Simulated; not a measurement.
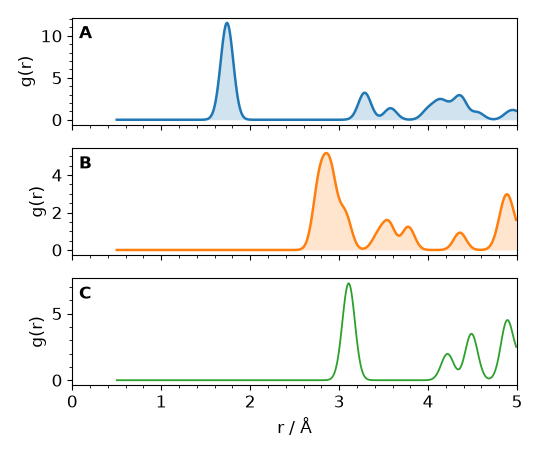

Element-resolved g(r), computed from the atomic positions of GeO2, each distance broadened by a Gaussian of σ = 0.07 Å. Basis of the simulation: coordinates from a relaxation with DFT LDA, scalar-relativistic, plane waves, PAW.

```
CELL_PARAMETERS angstrom
4.89038 0.00000 0.00000
-2.44519 4.23519 0.00000
0.00000 0.00000 5.61411
ATOMIC_POSITIONS crystal
Ge 0.44591 0.00000 0.33333
Ge 0.00000 0.44591 0.66667
Ge 0.55409 0.55409 0.00000
O 0.39141 0.31121 0.24859
O 0.68879 0.08020 0.58193
O 0.91980 0.60859 0.91526
O 0.31121 0.39141 0.75141
O 0.08020 0.68879 0.41807
O 0.60859 0.91980 0.08474
```

Assign each lettered curve to its atom pair.

Answer. panel A is Ge–O (first distance 1.74–1.75 Å); panel B is O–O (first distance 2.77 Å); panel C is Ge–Ge (first distance 3.11 Å).

Give the first two coordination shells of each pair (distances closer than 0.12 Å counted as one shell; neighbours averaged over all atoms of the first element).

Answer.
```tsv
pair	first shell (Å)	neighbours in it	second shell (Å)	neighbours in the second
Ge–O	1.74–1.75	4 O per Ge	3.28–3.30	4
O–O	2.77–2.92	7 O per O	3.07	2
Ge–Ge	3.11	4 Ge per Ge	4.22	2
```

Timing: the LDA cell relaxation behind this (9 atoms in its input) took 86 s of wall time on 2 threads of Arm Neoverse V1, with a peak memory of 0.41 GiB. Command: `dft run input.yaml --threads 2 --pin off --max-ram 6144MiB --backend cpu --events-out ev --progress --plain --runs-dir out`. The host was shared, and the program was a development build.
